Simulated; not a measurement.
Given this structure:

```
CELL_PARAMETERS angstrom
4.17263 0.00000 0.00000
0.00000 4.17263 0.00000
0.00000 0.00000 4.17263
ATOMIC_POSITIONS crystal
Ge 0.00000 0.00000 0.00000
Ge 0.00000 0.50000 0.50000
Ge 0.50000 0.00000 0.50000
Ge 0.50000 0.50000 0.00000
```

> Say what kind of structure these coordinates give.

The element is germanium. The symmetry is that of Fm-3m (No. 225), on a face-centred cubic lattice. The arrangement is known as face-centred cubic (Cu type). The cell holds four atoms. Each Ge atom is coordinated by twelve Ge in a cuboctahedral arrangement at 2.95 Å. The bonds build a three-dimensional framework.

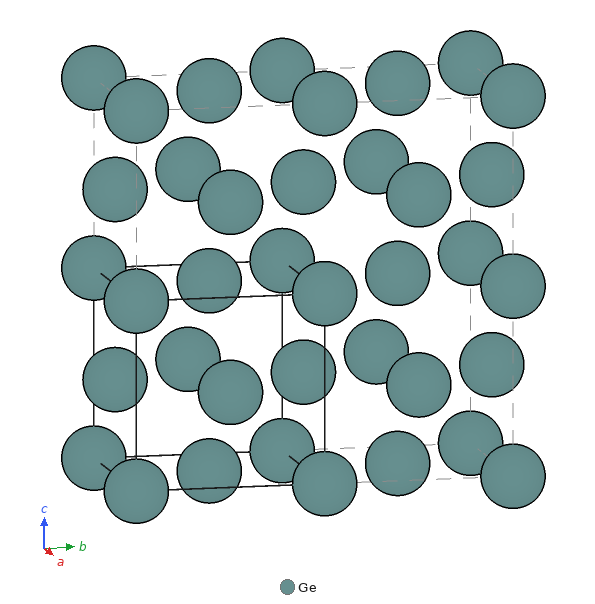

Drawn in the spheres-only manner and seen slightly off an axis. The structure is repeated 1×2×2 times; solid lines mark one conventional unit cell.

Source of the structure: a structure listed in the Materials Project. The cell was then strained or its atoms displaced on purpose. The program was used for an electronic-structure calculation on it.

The PBEsol single point behind this took 6 s of wall time on one thread (processor not recorded). Command: `dft run input.yaml --threads 1 --pin off --max-ram 1331MiB --backend cpu --events-out ev --progress --plain --runs-dir out`. The program was a development build.
